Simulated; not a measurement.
## GW calculation, with input and output: CaC2

System: CaC2 (R-3m, 3 atoms in the cell).
Method: DFT, HSE06, plane waves, PAW, no spin polarisation (unnamed code).

The structure derives from a Materials Project entry. The geometry comes from this level: r2SCAN. It belongs to a series of runs on one base structure; here: G0W0 settings. Figures and captions count atoms from 1; the log counts them from 0 in places.

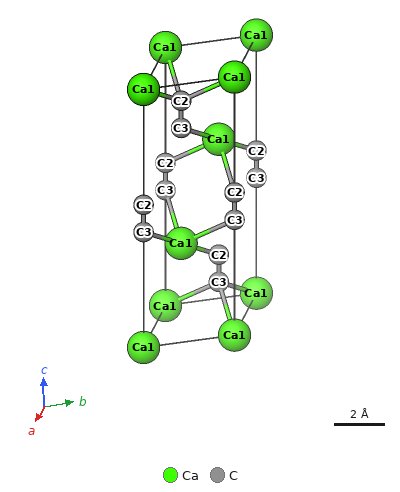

Fig. 1: The structure as given in the input (ball-and-stick view of the cell 3 times as large as that of the calculation, set on its symmetry axes, seen at an oblique angle; atoms are numbered from 1 in the order of the input). Near neighbours in the crystal (not all of them lie inside the picture): Ca has 6 C at 2.60 Å; C has 1 C at 1.25 Å and 3 Ca at 2.60 Å.

Summary

```csv
quantity,value
outcome,converged
space group (tolerance 0.01 Å),R-3m (166)
electrons treated,18
free energy,−2319.4123 eV
Fermi energy,3.475 eV
gap on the k-point mesh,4.06 eV
quasiparticle gap on the mesh,5.18 eV
hardware,"4 threads of Arm Neoverse N1, 98 GiB of memory available, shared host"
wall time,27 s (CPU time 89 s)
peak memory,0.7 GiB
```

Remarks

Settings noted for this run: G0W0 settings. The GW levels are not extrapolated in basis or mesh.

Input file
```yaml
crystal:
  lattice:
    - [1.9310019976, 1.1148645231, 3.9277537394]
    - [-1.9310019976, 1.1148645231, 3.9277537394]
    - [0.0, -2.2297290463, 3.9277537394]
  atoms:
    - { symbol: Ca, position: [0.0, 0.0, 0.0] }
    - { symbol: C, position: [0.5528535859, 0.5528535859, 0.5528535859] }
    - { symbol: C, position: [0.4471464141, 0.4471464141, 0.4471464141] }
kpoints:
  mp_grid: { grid: [4, 4, 4] }
hamiltonian:
  xc: hse06
scf:
  occupations: { method: fixed }
gw:
  n_empty_bands: 40
  ecut_chi: 60
  qp_bands: [v1, c1]
  qp_kpoints: band_edges
  screening: { model: contour_deformation }
  q_mesh: [2, 2, 2]
```

Launch command:
```bash
dft run input.yaml --threads 4 --pin off --max-ram 4608MiB --backend cpu --events-out ev --progress --plain --runs-dir out
```

Log
```
Engine: dft, aarch64-unknown-linux-gnu
Pseudopotentials: kind: paw
Pseudopotential: Ca, paw, valence charge 10, recommended cutoff 420 eV (normal), Ca.paw
Pseudopotential: C, paw, valence charge 4, recommended cutoff 420 eV (normal), C.paw
Functional definition: HSE06
  parameter a = 0.25
  parameter omega = 0.11/bohr
  exchange = pbe_x - a*pbe_x_sr(omega) + a*exact_x_sr(omega)
  correlation = pbe_c
davidson cushion auto → on  (no smearing: the cushion is to keep the highest requested band from converging to the state above it; pin scf.eigensolver.cushion to override)
Crystal: 3 atoms, lattice volume = 50.734 Å³
Basis set: ecut = 420 eV, 997 PW (Γ)
Bands: 13, of which v1, the nominal top of the filled ones, is band 9 counted from 1 (8 counted from 0)
Symmetry: 12 space group operations
Space group: R-3m (ITA 166), of the structure as read, at distance tolerance 3.7e-5 Å
k-points: 13 of 64
Non-local potential: Ca, projectors of the file, l = 0: 3, l = 1: 2, l = 2: 2
Non-local potential: C, projectors of the file, l = 0: 2, l = 1: 2, l = 2: 1
PAW form: soft (Blöchl's): semilocal exchange-correlation on the pseudo side does not see the compensation charge
PAW frozen core: Ca, regenerated for the run's functional, and the local potential with it (the file was generated under x = pbe(κ = 0.804, μ = 0.2195149727645171), c = pbe(β = 0.06672455060314922))
PAW frozen core: C, regenerated for the run's functional, and the local potential with it (the file was generated under x = pbe(κ = 0.804, μ = 0.2195149727645171), c = pbe(β = 0.06672455060314922))
PAW one-centre angular grid: Ca, 110 points (default); XC on 64 Gauss nodes
PAW one-centre angular grid: C, 110 points (default); XC on 64 Gauss nodes
Initial density: superposition of atomic densities (neutral atoms: chi_scale 0, normalization atom), corrected by the library's trained network
Initial wavefunctions: pseudopotential atomic-orbital guess
Functional: x = pbe(κ = 0.804, μ = 0.2195149727645171), c = pbe(β = 0.06672455060314922), warm-up for x = pbe(κ = 0.804, μ = 0.2195149727645171) + 0.25 (exact − pbe) at short range (hse, ω = 0.20786987370883472 Å⁻¹), c = pbe(β = 0.06672455060314922); HSE06 as pw.x's `hse` composes it (authors' and Libxc's form: `xc: wpbeh`)
SCF iter   1: F=—  HF=-2318.597215 eV  |F-HF|=—  |Δ(HF+E_count)|=         —  Δρ=2.02e-3  dr2=1.90e-3  ethr=1.77e-3  ⟨swp⟩=9.7  Hψ=935  notcnv=0
preconditioner: auto → none  [insulator: Δε(μ)=2.692 eV  Ē_g=15.145 eV  n_scr=14 (ndim 8)  ℏωp=20.9 eV  f_vac=0.000]
SCF iter   2: F=-2318.601108 eV  HF=-2318.600080 eV  |F-HF|=1.03e-3  |Δ(HF+E_count)|=   2.87e-3  Δρ=8.77e-4  dr2=2.59e-4  ethr=1.05e-5  ⟨swp⟩=4.8  Hψ=597  notcnv=0  defer=5
SCF 1 stopped early in 2 iterations: F = -2318.601108 eV  dr2 = 2.59e-4
  greatest PAW one-centre occupation: 0.995 electrons in one spin orbital (limit 2), on the Ca atom at site 0 (counted from 0), in its partial waves of l = 0
Initial density: handed on by an earlier stage of this run
Initial wavefunctions: those handed on with the density
Functional: x = pbe(κ = 0.804, μ = 0.2195149727645171) + 0.25 (exact − pbe) at short range (hse, ω = 0.20786987370883472 Å⁻¹), c = pbe(β = 0.06672455060314922); HSE06 as pw.x's `hse` composes it (authors' and Libxc's form: `xc: wpbeh`)
Exchange kernel: α = 0.2500, screened, ω = 0.2079 Å⁻¹, Wigner–Seitz truncation, v(0) = 1029.7441 eV·Å³, q-mesh 4×4×4, nearest image of the exchange supercell L = 15.45 Å, pair-density grid 20×20×20, without the augmentation charges, whose exchange is taken in its separable form by FFT convolution over the k-point mesh (sized by the pseudopotential files, 24×24×30 at the most), smooth part of the exact exchange by density-matrix convolution
Frozen-core exchange: fock
SCF iter   1: F=—  HF=-2319.411229 eV  |F-HF|=—  |Δ(HF+E_count)|=         —  Δρ=5.23e-3  dr2=1.23e-2  ethr=1.44e-5  ⟨swp⟩=7.4  Hψ=866  notcnv=0
preconditioner: auto → none  [insulator: Δε(μ)=4.048 eV  Ē_g=11.153 eV  n_scr=14 (ndim 8)  ℏωp=16.5 eV  f_vac=0.000]
SCF iter   2: F=—  HF=-2319.406572 eV  |F-HF|=—  |Δ(HF+E_count)|=   4.66e-3  Δρ=2.30e-3  dr2=1.97e-3  ethr=1.44e-5  ⟨swp⟩=4.4  Hψ=601  notcnv=0
SCF iter   3: F=—  HF=-2319.412240 eV  |F-HF|=—  |Δ(HF+E_count)|=   5.67e-3  Δρ=8.03e-4  dr2=4.18e-4  ethr=8.78e-6  ⟨swp⟩=4.3  Hψ=511  notcnv=0
iter 4 solved again at ethr=1.26e-7 eV; its pass at ethr=2.26e-6 eV (dr2=2.26e-5 eV) is discarded
SCF iter   4: F=—  HF=-2319.412091 eV  |F-HF|=—  |Δ(HF+E_count)|=   1.50e-4  Δρ=2.15e-4  dr2=3.31e-5  ethr=1.26e-7  ⟨swp⟩=2.8  Hψ=920  notcnv=0
SCF iter   5: F=—  HF=-2319.412083 eV  |F-HF|=—  |Δ(HF+E_count)|=   7.24e-6  Δρ=6.30e-5  dr2=9.81e-6  ethr=1.26e-7  ⟨swp⟩=3.5  Hψ=500  notcnv=0
SCF iter   6: F=—  HF=-2319.412208 eV  |F-HF|=—  |Δ(HF+E_count)|=   1.25e-4  Δρ=1.38e-4  dr2=9.78e-6  ethr=7.91e-9  ⟨swp⟩=5.1  Hψ=690  notcnv=0
SCF iter   7: F=-2319.412204 eV  HF=-2319.412205 eV  |F-HF|=3.21e-7  |Δ(HF+E_count)|=   3.61e-6  Δρ=3.04e-5  dr2=5.06e-7  ethr=7.91e-9  ⟨swp⟩=4.2  Hψ=538  notcnv=0
SCF 2 stopped early in 7 iterations: F = -2319.412204 eV  dr2 = 5.06e-7
  greatest PAW one-centre occupation: 0.996 electrons in one spin orbital (limit 2), on the Ca atom at site 0 (counted from 0), in its partial waves of l = 0
hybrid outer 1: dexx = +7.185e-3 eV, tail = 1.57e-5 eV
Exchange kernel: α = 0.2500, screened, ω = 0.2079 Å⁻¹, Wigner–Seitz truncation, v(0) = 1029.7441 eV·Å³, q-mesh 4×4×4, nearest image of the exchange supercell L = 15.45 Å, pair-density grid 20×20×20, without the augmentation charges, whose exchange is taken in its separable form by FFT convolution over the k-point mesh (sized by the pseudopotential files, 24×24×30 at the most), smooth part of the exact exchange by density-matrix convolution
Frozen-core exchange: fock
SCF iter   1: F=—  HF=-2319.412311 eV  |F-HF|=—  |Δ(HF+E_count)|=         —  Δρ=4.67e-5  dr2=5.16e-7  ethr=4.37e-7  ⟨swp⟩=3.2  Hψ=471  notcnv=0
preconditioner: auto → none  [insulator: Δε(μ)=4.065 eV  Ē_g=11.091 eV  n_scr=14 (ndim 8)  ℏωp=16.5 eV  f_vac=0.000]
iter 2 solved again at ethr=1.71e-10 eV; its pass at ethr=2.68e-9 eV (dr2=3.07e-8 eV) is discarded
SCF iter   2: F=-2319.412311 eV  HF=-2319.412311 eV  |F-HF|=1.12e-8  |Δ(HF+E_count)|=   1.63e-7  Δρ=1.72e-5  dr2=5.83e-8  ethr=1.71e-10  ⟨swp⟩=2.3  Hψ=969  notcnv=0
SCF 3 converged in 2 iterations: F = -2319.412311 eV  dr2 = 5.83e-8
```

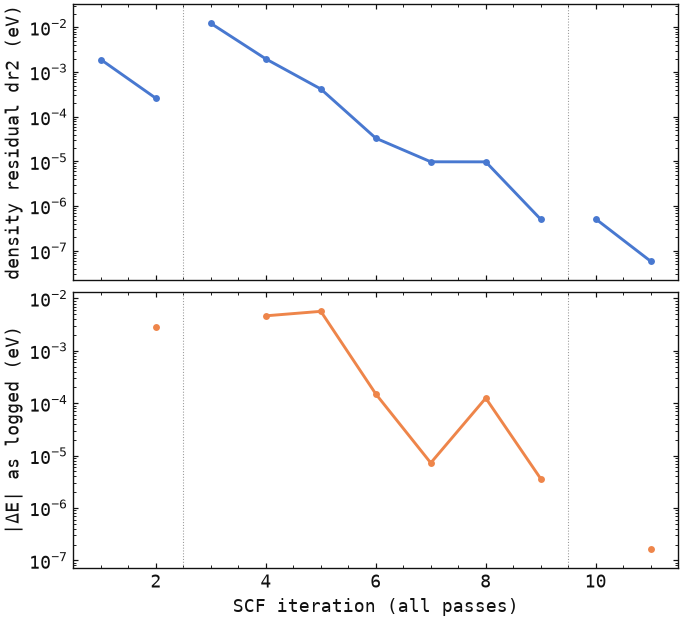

Fig. 2: Convergence of the self-consistent field: density residual dr2 and size of the energy change against the SCF iteration. The run starts with a semilocal functional; after that each stretch between dotted lines is one SCF of the hybrid functional between two exact rebuilds of the exchange operator by the outer loop. Early passes are stopped at a loose threshold. The passes take 2, 7 and 2 iterations.

```
hybrid outer 2: dexx = +2.709e-7 eV, tail = 1.38e-7 eV, Δε = 1.26e-3 eV (about 1.27e-4 eV left of the loop's levels)
NSCF: frozen V_eff on 13 k-points
Exchange-term sweep: 0 of 13 (spin, k) points
Exchange-term sweep: 1 of 13 (spin, k) points
Exchange-term sweep: 2 of 13 (spin, k) points
Exchange-term sweep: 3 of 13 (spin, k) points
Exchange-term sweep: 4 of 13 (spin, k) points
Exchange-term sweep: 5 of 13 (spin, k) points
Exchange-term sweep: 6 of 13 (spin, k) points
Exchange-term sweep: 7 of 13 (spin, k) points
Exchange-term sweep: 8 of 13 (spin, k) points
Exchange-term sweep: 9 of 13 (spin, k) points
Exchange-term sweep: 10 of 13 (spin, k) points
Exchange-term sweep: 11 of 13 (spin, k) points
Exchange-term sweep: 12 of 13 (spin, k) points
Exchange-term sweep: 13 of 13 (spin, k) points
G₀W₀ screening: q 1/4
G₀W₀ screening: q 2/4
G₀W₀ screening: q 3/4
G₀W₀ screening: q 4/4
G₀W₀ self-energy: k 1/6
G₀W₀ self-energy: k 2/6
G₀W₀ self-energy: k 3/6
G₀W₀ self-energy: k 4/6
G₀W₀ self-energy: k 5/6
G₀W₀ self-energy: k 6/6
G₀W₀ screening: q 1/4
G₀W₀ screening: q 2/4
G₀W₀ screening: q 3/4
G₀W₀ screening: q 4/4
G₀W₀ self-energy: k 7/10
G₀W₀ self-energy: k 8/10
G₀W₀ self-energy: k 9/10
G₀W₀ self-energy: k 10/10
NSCF: frozen V_eff on 1 k-points
NSCF: frozen V_eff on 1 k-points
NSCF: frozen V_eff on 1 k-points
hybrid SCF converged: 2 outer / 9 inner (+2 warm-up), last move |dexx| = 2.71e-7 eV, tail = 1.38e-7 eV
Stability not checked: this state was not tested for a lower state beside it, because the functional holds exact exchange (a hybrid, or Hartree-Fock), whose exchange loop this test does not read (fock_operator; see scf.lower_state_search)
Free energy (F): -2319.412311 eV
Frozen-core exchange: fock
Harris-Foulkes:  -2319.412311 eV  (|F-HF|=1.12e-8)
Internal energy: -2319.412311 eV  (E = F + TS)
E sigma→0 (E₀):  -2319.412311 eV
Fermi energy:    3.474982 eV
--- Per-component energies (eV) ---
  E_band       = -193.535668
  E_kinetic    = 450.782293
  E_local      = -1002.315797  (includes V_loc(G=0)·N_el)
  E_nonlocal   = 118.653447
  E_hartree    = 317.412192
  E_xc         = -186.415115
  E_vxc        = -229.561944  (∫ρ·V_xc dr)
  E_exx        = -45.842641  (= α·E_x^exact, valence–valence)
  E_paw        = -1056.701374  (= ΣΔE_a)
  E_vpaw       = -74.233241  (= ΣTr[D̂ρ^β])
  E_aug_tail   = 0.000008  (compensation charges beyond the density's cutoff)
  E_ewald      = -914.798663
  E_core_change = -0.186662  (= ΣΔE_core)
  E_smearing   = -0.000000  (= −TS)
  E_closure    = -0.000000  (closes the sum)
  Σ components = -2319.412311   (vs F -2319.412311, Δ=0.00e0)
--- Band table (eV; the first three rows and the last of 13) ---
  k-point 0: bands = ["-38.3168", "-17.9039", "-17.7758", "-17.7758", "-10.3215", "0.4293", "0.4608", "2.9423", "2.9423", "8.1392", "8.1392"]
  k-point 1: bands = ["-38.3096", "-17.9016", "-17.8692", "-17.7912", "-10.1107", "-0.3152", "0.9504", "2.2921", "2.5204", "8.7215", "8.9761"]
  k-point 2: bands = ["-38.3024", "-17.9783", "-17.8799", "-17.8065", "-9.8957", "-0.7308", "0.7628", "2.1613", "2.1916", "10.0825", "10.3133"]
  k-point 12: bands = ["-38.3143", "-17.9769", "-17.7756", "-17.7756", "-10.0195", "-2.0830", "2.2087", "2.2087", "3.4750", "10.4923", "11.1364"]
  guard bands above this table: 2 of the run's 13 bands. The solve was not asked for them (output.publish_guard_bands: true or output.eigenvalues: true publishes all)
--- G₀W₀: contour deformation, 5 samples at zero and on the imaginary axis and 1 off it, 8 q-points, 40 empty bands' worth ---
  eigenvalues of the whole cell's RPA ε∞ on this k-mesh (on a slab, of 1 + 4πα/V) = 2.7612, 2.7612, 3.5635; static W/v taken at q = 0 is 0.335072
  gw.qp_kpoints: band_edges: 10 of 13 stored k-points solved, in 2 passes; an edge of the gap read off the rows below is read off those points alone
    valence top: of the k-points left out ik 8 came nearest to being solved in a further pass, in band 9 (counted from 1, as in the quasiparticle table): it holds the edge there only if its correction is more favourable than any solved in that band by at least 0.833 eV; those differ by 0.426 eV
    conduction bottom: of the k-points left out ik 7 came nearest to being solved in a further pass, in band 10 (counted from 1, as in the quasiparticle table): it holds the edge there only if its correction is more favourable than any solved in that band by at least 1.234 eV; those differ by 0.980 eV
    ik  band        ε_KS         Σx   Σc(E_QP)       V_xc       Z   E_QP_lin       E_QP  E_QP is
     0     9      2.9423   -17.7926     2.3320   -15.0996  0.7968     2.5800     2.5813  root
     0    10      8.1392    -7.5039    -3.5230   -12.5305  0.8222     9.6649     9.6427  root
     1     9      2.5204   -17.3864     2.3010   -14.7470  0.7964     2.1809     2.1820  root
     1    10      8.7215    -6.9960    -3.5905   -11.9210  0.8214    10.0741    10.0559  root
     3     9      2.5988   -17.5360     2.3308   -14.8494  0.7966     2.2416     2.2429  root
     3    10      8.3644    -6.2894    -3.5543   -11.0219  0.8267     9.5563     9.5426  root
     4     9      2.2325   -19.2403     3.3501   -15.7896  0.7887     2.1318     2.1320  root
     4    10      8.5794    -6.7344    -3.5073   -11.4365  0.8227     9.7883     9.7742  root
     5     9      2.3055   -19.1406     3.2689   -15.7274  0.7898     2.1609     2.1612  root
     5    10      8.9579    -6.4871    -3.6387   -11.3181  0.8219    10.1651    10.1502  root
     6     9      2.3736   -17.5776     2.4047   -14.7704  0.7950     1.9695     1.9712  root
     6    10      7.5397    -6.4527    -3.3641   -10.9511  0.8281     8.6856     8.6739  root
     9     9      2.4347   -19.4560     3.3884   -15.9362  0.7894     2.3032     2.3034  root
     9    10      8.2522    -6.2575    -3.5353   -10.9314  0.8262     9.4034     9.3908  root
    10     9      2.9174   -19.7332     3.3638   -16.3357  0.7919     2.8836     2.8836  root
    10    10      8.9143    -6.4106    -3.6765   -11.3103  0.8244    10.1531    10.1375  root
    11     9      2.5787   -19.5202     3.3731   -16.0856  0.7902     2.5173     2.5173  root
    11    10      8.3695    -6.9091    -3.5099   -11.6608  0.8214     9.6263     9.6113  root
    12     9      3.4750   -20.1522     3.4029   -16.7732  0.7935     3.4988     3.4988  root
    12    10     10.4923    -4.1123    -3.5243    -8.1605  0.8391    11.0191    11.0162  root
```

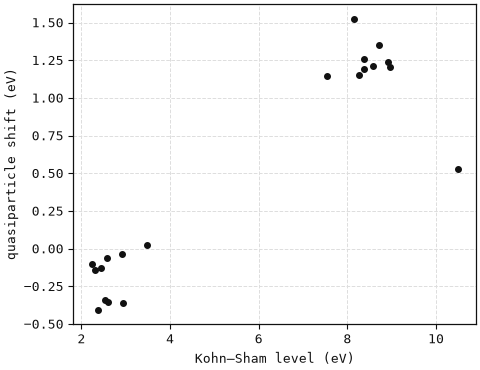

Fig. 3: Quasiparticle corrections (linearised) against the Kohn–Sham levels, for the bands and k-points computed. On this mesh the gap goes from 4.06 to 5.18 eV.

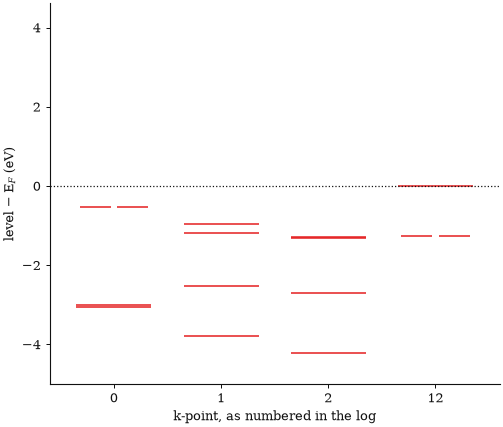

Fig. 4: Kohn–Sham levels near the Fermi level (dotted) at the few k-points that the log prints; levels within 0.02 eV of each other stand side by side. Among these points the highest filled and lowest empty levels are 4.66 eV apart; the gap on the full mesh, 4.06 eV, has an edge at a point that isn't printed.
